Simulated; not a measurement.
# Zr: nudged elastic band (part 2 of 2)

The same run, continued: Zr (defect cell, 15 atoms in the cell); DFT with PBE, PAW plane waves, no spin polarisation; cutoff 420 eV, 3×3×2 k-mesh, Gaussian smearing of 0.1 eV. The structure derives from an entry of the Crystallography Open Database.

Geometry of the input (Å; fractional positions):
```
3.2226  5.5818  0.0000
-3.2226  5.5818  0.0000
0.0000  0.0000  10.2642
Zr 0.1639  0.1750  0.1246
Zr 0.3297  0.3350  0.3768
Zr 0.3406  0.3335  0.8755
Zr 0.1731  0.6674  0.1251
Zr 0.3378  0.8357  0.3745
Zr 0.1649  0.6684  0.6268
Zr 0.3339  0.8323  0.8779
Zr 0.6700  0.1646  0.1241
Zr 0.8305  0.3380  0.3717
Zr 0.6578  0.1702  0.6198
Zr 0.8279  0.3395  0.8748
Zr 0.6637  0.6706  0.1266
Zr 0.8354  0.8295  0.3731
Zr 0.6724  0.6619  0.6247
Zr 0.8338  0.8233  0.8734
```

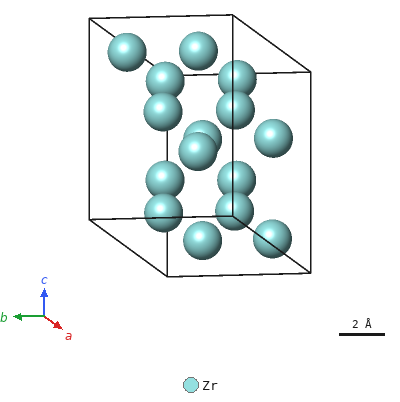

Fig. 1: The structure as given in the input (spheres-only view of the reduced cell, seen at an oblique angle).

```
SCF converged after 8 iterations
Free energy (F): -62754.942965 eV
Harris-Foulkes:  -62754.942965 eV  (|F-HF|=6.90e-9)
Internal energy: -62754.854288 eV  (E = F + TS)
E sigma→0 (E₀):  -62754.898626 eV
Entropy (-TS):   -0.088677 eV (-5.912 meV/atom)
Fermi energy:    12.932230 eV
--- Per-component energies (eV) ---
  E_band       = -1624.027202
  E_kinetic    = 4979.583459
  E_local      = -10198.432615  (includes V_loc(G=0)·N_el)
  E_nonlocal   = 1211.442186
  E_hartree    = 3222.528366
  E_xc         = -2416.285336
  E_vxc        = -2852.529772  (∫ρ·V_xc dr)
  E_paw        = -44312.477896  (= ΣΔE_a)
  E_vpaw       = -1209.148508  (= ΣTr[D̂ρ^β])
  E_aug_tail   = 0.000368  (compensation charges beyond the density's cutoff)
  E_ewald      = -15241.212822
  E_smearing   = -0.088677  (= −TS)
  E_closure    = -0.000000  (closes the sum)
  Σ components = -62754.942965   (vs F -62754.942965, Δ=0.00e0)
--- Forces (eV/Å), atoms counted from 1 ---
  atom   1  Zr    -0.01953381     0.01125418    -0.01898677
  atom   2  Zr    -0.00806675     0.00582965    -0.00929853
  atom   3  Zr     0.00467929     0.00931532     0.00478228
  atom   4  Zr    -0.00454760    -0.00948911    -0.00475986
  atom   5  Zr    -0.00013423    -0.00037405    -0.00003333
  atom   6  Zr     0.00771962    -0.00570425     0.00968441
  atom   7  Zr     0.01956830    -0.01135839     0.01881386
  atom   8  Zr     0.02892733    -0.01687835     0.00815955
  atom   9  Zr    -0.00890708     0.00398211    -0.00929735
  atom  10  Zr     0.00163294    -0.00085804     0.00105783
  atom  11  Zr    -0.00587684    -0.00885857     0.00452509
  atom  12  Zr     0.00589395     0.00908379    -0.00477751
  atom  13  Zr    -0.00131746     0.00072237    -0.00219370
  atom  14  Zr     0.00918667    -0.00365818     0.00972913
  atom  15  Zr    -0.02922408     0.01699114    -0.00740535
  max |Σ_I F_I| component: 3.65e-7 eV/Å
--- Band table (eV; the first three rows and the last of 10) ---
  k-point 0: bands = ["-36.0320", "-35.8532", "-35.8047", "-35.7375", "-35.7316", "-35.7001", "-35.6885", "-35.6738", "-35.6041", "-35.5975", "-35.5663", "-35.5584", "-35.5297", "-35.5168", "-35.4791", "-14.3402", "-14.3264", "-14.2785", "-14.2764", "-14.2244", "-14.1955", "-14.1933", "-14.1920", "-14.1737", "-14.1339", "-14.0685", "-14.0251", "-13.9644", "-13.9233", "-13.8819", "-13.8378", "-13.8127", "-13.8123", "-13.7866", "-13.7095", "-13.7000", "-13.6773", "-13.6744", "-13.6126", "-13.6111", "-13.6108", "-13.5718", "-13.5643", "-13.5408", "-13.5247", "-13.5162", "-13.4733", "-13.4652", "-13.4546", "-13.4278", "-13.4147", "-13.3927", "-13.3726", "-13.3705", "-13.3523", "-13.3210", "-13.2878", "-13.2869", "-13.2586", "-13.2114", "7.6067", "9.2634", "9.3063", "10.2118", "10.2189", "10.3262", "10.3360", "10.3779", "10.4598", "10.5164", "10.5978", "10.7292", "10.8322", "10.8733", "11.1419", "11.1437", "11.2531", "11.3221", "11.5895", "11.8719", "11.9200", "12.2910", "12.3442", "12.5348", "12.5657", "12.5731", "13.0787", "13.1257", "13.2023", "13.2125", "13.3986", "13.5017", "13.5411", "13.7186", "13.7483", "13.8615", "13.9089", "13.9157", "13.9898", "14.0474", "14.1487", "14.1711", "14.2196", "14.3416", "14.3872", "14.5324", "14.5802", "14.7200"]
  k-point 1: bands = ["-36.0320", "-35.8523", "-35.8054", "-35.7384", "-35.7319", "-35.6991", "-35.6895", "-35.6754", "-35.6006", "-35.5941", "-35.5721", "-35.5559", "-35.5294", "-35.5181", "-35.4792", "-14.3298", "-14.3092", "-14.2818", "-14.2598", "-14.2190", "-14.2002", "-14.1797", "-14.1596", "-14.1582", "-14.1490", "-14.1253", "-14.0593", "-14.0506", "-13.9110", "-13.8715", "-13.8707", "-13.8017", "-13.7955", "-13.7609", "-13.7123", "-13.6850", "-13.6763", "-13.6687", "-13.6419", "-13.6054", "-13.5905", "-13.5804", "-13.5302", "-13.5205", "-13.5122", "-13.4991", "-13.4667", "-13.4640", "-13.4607", "-13.4288", "-13.4048", "-13.3943", "-13.3770", "-13.3729", "-13.3244", "-13.3160", "-13.3112", "-13.2845", "-13.2787", "-13.2504", "8.0018", "8.2171", "9.9676", "10.0938", "10.1564", "10.1673", "10.3391", "10.3930", "10.4228", "10.4527", "10.6003", "10.7350", "10.7986", "10.8482", "11.3523", "11.5847", "11.6841", "11.6959", "11.8923", "11.9635", "11.9685", "12.0913", "12.1586", "12.3585", "12.3768", "12.4199", "12.7238", "12.7973", "13.0686", "13.0774", "13.4628", "13.4999", "13.5528", "13.7220", "13.7267", "13.7567", "13.8315", "13.8348", "13.9813", "14.1474", "14.1500", "14.1976", "14.2857", "14.4349", "14.4848", "14.5309", "14.7522", "14.7599"]
  k-point 2: bands = ["-36.0311", "-35.8352", "-35.8051", "-35.7409", "-35.7336", "-35.7004", "-35.6883", "-35.6709", "-35.6120", "-35.6007", "-35.5738", "-35.5582", "-35.5297", "-35.5155", "-35.4790", "-14.3075", "-14.2475", "-14.1839", "-14.1829", "-14.1545", "-14.1343", "-14.1294", "-14.1231", "-14.1075", "-14.0884", "-14.0075", "-13.9910", "-13.9403", "-13.9126", "-13.8848", "-13.8380", "-13.8379", "-13.8108", "-13.7837", "-13.7684", "-13.7236", "-13.7179", "-13.7108", "-13.6882", "-13.6776", "-13.6550", "-13.6278", "-13.5824", "-13.5783", "-13.5658", "-13.5609", "-13.5012", "-13.4912", "-13.4725", "-13.4613", "-13.4570", "-13.4283", "-13.4138", "-13.3536", "-13.3510", "-13.3337", "-13.3121", "-13.3097", "-13.2835", "-13.2459", "8.3433", "9.7922", "9.8547", "9.9747", "10.4081", "10.5193", "10.6638", "10.8088", "10.9152", "10.9305", "10.9315", "10.9792", "11.0962", "11.1547", "11.2404", "11.3535", "11.5142", "11.7439", "11.8053", "12.0765", "12.1525", "12.2297", "12.3044", "12.3393", "12.4657", "12.5464", "12.6475", "12.7464", "12.8872", "12.9897", "13.0793", "13.1236", "13.1461", "13.1771", "13.2727", "13.3122", "13.4557", "13.5513", "13.6448", "13.7367", "13.9727", "14.0645", "14.0968", "14.1679", "14.2328", "14.3895", "14.4035", "14.4693"]
  k-point 9: bands = ["-36.0305", "-35.8261", "-35.8043", "-35.7332", "-35.7295", "-35.7097", "-35.7055", "-35.6706", "-35.6142", "-35.5913", "-35.5703", "-35.5568", "-35.5379", "-35.5063", "-35.4888", "-14.2571", "-14.2486", "-14.1659", "-14.1425", "-14.0976", "-14.0959", "-14.0619", "-14.0567", "-14.0498", "-14.0205", "-14.0150", "-13.9948", "-13.9344", "-13.9009", "-13.8922", "-13.8564", "-13.8491", "-13.8260", "-13.7976", "-13.7879", "-13.7411", "-13.7381", "-13.7295", "-13.7163", "-13.6492", "-13.6469", "-13.6417", "-13.6234", "-13.6107", "-13.5907", "-13.5586", "-13.5428", "-13.5329", "-13.5221", "-13.5072", "-13.4819", "-13.4128", "-13.3979", "-13.3879", "-13.3823", "-13.3269", "-13.3253", "-13.3021", "-13.2966", "-13.2656", "9.7460", "9.7570", "9.7985", "9.8300", "9.9303", "10.1413", "11.0346", "11.2005", "11.2807", "11.3129", "11.3355", "11.5296", "11.5495", "11.6074", "11.6732", "11.7255", "11.7449", "11.7756", "11.7927", "11.8142", "11.9750", "11.9850", "12.0766", "12.0933", "12.2499", "12.2896", "12.3689", "12.4332", "12.4480", "12.5419", "12.7152", "12.7406", "13.0170", "13.1505", "13.2447", "13.2798", "13.3235", "13.5131", "13.5140", "13.7877", "13.8038", "13.8074", "13.9457", "13.9885", "14.1270", "14.2292", "14.3285", "14.4338"]
this run last wrote the band of iteration 4 to [file]; this run last wrote the band within `neb.f_tol` of iteration 3 to [file]
--- NEB band (5 images, 4 band iterations, 117 SCF iterations, 68 more in tests of the images' electronic states and relaxations of end points) ---
  forward barrier  = 0.578970 eV
  backward barrier = 0.578964 eV
  lagrangian_above_aufbau_ev (what the smearing adds, to first order; not taken off the barriers): saddle image -0.046085 eV, end points -0.040951 and -0.040919 eV
  climbing image's point = of an order that was not read
  energies are F+E_penalty+E_count in eV, relative to image 0
  image     s (Å)  Δ vs image 0  max|band force component| (eV/Å)
      0    0.0000      0.000000                                 —
      1    0.8513      0.326426                          5.167e-2
  *   2    1.7157      0.578970                          2.922e-2
      3    2.5784      0.327587                          5.168e-2
      4    3.4281      0.000006                                 —
  climbing-image geometry (image 2):
  cell:  # Å, volume = 369.2676 Å³
    - [3.22264509, 5.58178504, 0.0]
    - [-3.22264509, 5.58178504, 0.0]
    - [0.0, 0.0, 10.264212]
  atoms:
    - { symbol: Zr, position: [0.15929556705589007, 0.18221520749609335, 0.12375516349635705] }
    - { symbol: Zr, position: [0.318965969809139, 0.37988164003283215, 0.3696717326534257] }
    - { symbol: Zr, position: [0.34330283187991856, 0.3161336375094696, 0.8677460815572864] }
    - { symbol: Zr, position: [0.15695786517404892, 0.6848868040773997, 0.13147468341345625] }
    - { symbol: Zr, position: [0.2499965184900021, 1.000489854036784, 0.49959235295644383] }
    - { symbol: Zr, position: [0.18130130847828863, 0.6211202388414365, 0.6295505221504731] }
    - { symbol: Zr, position: [0.34099471365117223, 0.8187991283725866, 0.8754623511378499] }
    - { symbol: Zr, position: [0.6556783997588105, 0.18941523094030158, 0.11908938924777328] }
    - { symbol: Zr, position: [0.8019612145083751, 0.37986096200817154, 0.36965336404264687] }
    - { symbol: Zr, position: [0.6905797666905671, 0.11960541239908257, 0.6204319307475826] }
    - { symbol: Zr, position: [0.8413511600617976, 0.3161318990659346, 0.8677420546064396] }
    - { symbol: Zr, position: [0.658906254103943, 0.6848801909722884, 0.131473056883239] }
    - { symbol: Zr, position: [0.8096903805421245, 0.8813970378763003, 0.378794817685652] }
    - { symbol: Zr, position: [0.6982979248791472, 0.6211227595955682, 0.6295341853458317] }
    - { symbol: Zr, position: [0.8445841999167769, 0.8115689067757523, 0.8801080040755425] }
```

### The last band as extended XYZ (Å, eV, eV/Å)
```
15
Lattice="3.2226 5.5818 0.0000 -3.2226 5.5818 0.0000 0.0000 0.0000 10.2642" Properties=species:S:1:pos:R:3:forces:R:3 image=0 energy=-62755.52193
Zr   -0.0010    1.8678    1.2803   -0.0019  -0.0037  -0.0028
Zr   -0.0029    3.7166    3.8963    0.0031  -0.0039  -0.0009
Zr   -0.0030    3.7167    8.9278    0.0025  -0.0022  -0.0014
Zr   -1.5879    4.6734    1.2797    0.0041  -0.0023  -0.0014
Zr   -1.6215    6.5213    3.8957    0.0003   0.0066   0.0012
Zr   -1.6715    4.6246    6.4115    0.0087   0.0017   0.0004
Zr   -1.6220    6.5215    8.9274    0.0020   0.0071  -0.0015
Zr    1.5830    4.6728    1.2791    0.0012  -0.0002   0.0004
Zr    1.6189    6.5213    3.8959   -0.0026   0.0007   0.0027
Zr    1.6646    4.6211    6.4114   -0.0069   0.0116  -0.0004
Zr    1.6190    6.5218    8.9262   -0.0025   0.0003  -0.0005
Zr   -0.0003    7.4181    1.2788   -0.0045  -0.0005   0.0003
Zr   -0.0021    9.3073    3.8302   -0.0020  -0.0004   0.0050
Zr   -0.0015    7.5126    6.4111    0.0006  -0.0119   0.0008
Zr   -0.0021    9.3081    8.9917   -0.0022  -0.0028  -0.0022
15
Lattice="3.2226 5.5818 0.0000 -3.2226 5.5818 0.0000 0.0000 0.0000 10.2642" Properties=species:S:1:pos:R:3:forces:R:3 image=1 energy=-62755.19551
Zr   -0.0604    1.8989    1.3433    0.0211  -0.0122   0.0606
Zr   -0.1489    3.8723    3.8304   -0.0065  -0.0123   0.0738
Zr    0.0716    3.6745    8.9368   -0.0040   0.0204   0.0012
Zr   -1.6521    4.7194    1.3273   -0.0339   0.0371   0.0497
Zr   -2.0202    6.7516    4.4139    0.2167  -0.1254  -0.4613
Zr   -1.5178    4.5328    6.4577   -0.0740   0.0087   0.0247
Zr   -1.5617    6.4870    8.9729   -0.0220   0.0121   0.0238
Zr    1.5339    4.6994    1.2197    0.0054  -0.0026   0.0389
Zr    1.4091    6.5707    3.8302    0.0074   0.0111   0.0745
Zr    1.7945    4.5490    6.3695   -0.0797   0.0460   0.0460
Zr    1.6905    6.4785    8.9369   -0.0192  -0.0072   0.0008
Zr   -0.0761    7.4488    1.3274   -0.0496   0.0108   0.0492
Zr   -0.1386    9.3863    3.8548    0.0810  -0.0463  -0.0212
Zr    0.1528    7.4255    6.4574   -0.0450   0.0605   0.0263
Zr    0.0965    9.2504    9.0035    0.0023  -0.0006   0.0130
15
Lattice="3.2226 5.5818 0.0000 -3.2226 5.5818 0.0000 0.0000 0.0000 10.2642" Properties=species:S:1:pos:R:3:forces:R:3 image=2 energy=-62754.94297
Zr   -0.0739    1.9062    1.2702   -0.0195   0.0113  -0.0190
Zr   -0.1963    3.9008    3.7944   -0.0081   0.0058  -0.0093
Zr    0.0876    3.6808    8.9067    0.0047   0.0093   0.0048
Zr   -1.7013    4.6990    1.3495   -0.0045  -0.0095  -0.0048
Zr   -2.4186    6.9799    5.1279   -0.0001  -0.0004   0.0000
Zr   -1.4174    4.4789    6.4618    0.0077  -0.0057   0.0097
Zr   -1.5398    6.4737    8.9859    0.0196  -0.0114   0.0188
Zr    1.5026    4.7171    1.2224    0.0289  -0.0169   0.0082
Zr    1.3603    6.5967    3.7942   -0.0089   0.0040  -0.0093
Zr    1.8400    4.5223    6.3682    0.0016  -0.0009   0.0011
Zr    1.6926    6.4608    8.9067   -0.0059  -0.0089   0.0045
Zr   -0.0837    7.5007    1.3495    0.0059   0.0091  -0.0048
Zr   -0.2311    9.4393    3.8880   -0.0013   0.0007  -0.0022
Zr    0.2487    7.3647    6.4617    0.0092  -0.0037   0.0097
Zr    0.1064    9.2443    9.0336   -0.0292   0.0170  -0.0074
15
Lattice="3.2226 5.5818 0.0000 -3.2226 5.5818 0.0000 0.0000 0.0000 10.2642" Properties=species:S:1:pos:R:3:forces:R:3 image=3 energy=-62755.19435
Zr   -0.0522    1.8931    1.2832    0.0217  -0.0129  -0.0231
Zr   -0.0963    3.8474    3.7986    0.0739  -0.0093  -0.0258
Zr    0.0381    3.6606    8.9289    0.0347  -0.0380  -0.0498
Zr   -1.6856    4.7052    1.3193    0.0038  -0.0200  -0.0008
Zr   -2.8150    7.2091    5.8408   -0.2168   0.1258   0.4608
Zr   -1.4646    4.5070    6.4261    0.0065   0.0119  -0.0747
Zr   -1.5533    6.4808    8.9128   -0.0219   0.0122  -0.0603
Zr    1.5122    4.7110    1.2528   -0.0021   0.0013  -0.0139
Zr    1.4563    6.5362    3.7986    0.0446  -0.0600  -0.0263
Zr    1.7478    4.5749    6.4010   -0.0807   0.0463   0.0233
Zr    1.6847    6.5126    8.9290    0.0505  -0.0111  -0.0496
Zr   -0.0819    7.4830    1.3195    0.0196   0.0069  -0.0010
Zr   -0.1857    9.4126    3.8865    0.0791  -0.0457  -0.0440
Zr    0.2003    7.3905    6.4260   -0.0075  -0.0111  -0.0745
Zr    0.0748    9.2618    9.0367   -0.0055   0.0035  -0.0401
15
Lattice="3.2226 5.5818 0.0000 -3.2226 5.5818 0.0000 0.0000 0.0000 10.2642" Properties=species:S:1:pos:R:3:forces:R:3 image=4 energy=-62755.52193
Zr    0.0059    1.8576    1.3266    0.0004   0.0013   0.0058
Zr    0.0586    3.7564    3.8438   -0.0061  -0.0021   0.0027
Zr   -0.0287    3.7074    8.9758    0.0071   0.0029   0.0015
Zr   -1.6136    4.6632    1.3297    0.0036  -0.0008  -0.0008
Zr   -3.2125    7.4391    6.3586   -0.0022  -0.0003   0.0017
Zr   -1.6103    4.6629    6.3615    0.0015  -0.0010  -0.0040
Zr   -1.6131    6.5138    8.9767    0.0007  -0.0004   0.0002
Zr    1.6096    4.6536    1.2651    0.0003  -0.0013  -0.0051
Zr    1.6128    6.4502    3.8445   -0.0001   0.0017  -0.0005
Zr    1.6136    4.6532    6.4244   -0.0048   0.0001   0.0051
Zr    1.6093    6.5443    8.9761    0.0000  -0.0036   0.0009
Zr   -0.0119    7.4380    1.3313    0.0026   0.0040  -0.0020
Zr   -0.0537    9.3388    3.8460   -0.0019  -0.0044  -0.0035
Zr   -0.0080    7.4385    6.3601    0.0008   0.0026   0.0003
Zr    0.0245    9.2889    8.9785   -0.0020   0.0013  -0.0023
```

### Results in brief

- outcome: converged
- highest image above the start: 0.579 eV
- highest image above the end: 0.579 eV
- electrons treated: 180
- wall time: 4.1 min (CPU time 14 min)
- peak memory: 2.1 GiB

### Notes

Whether the highest image is a saddle point, and of what order, was not checked.

Hardware: 4 threads of Arm Neoverse V2. The host was shared with other jobs. The program was a development build.
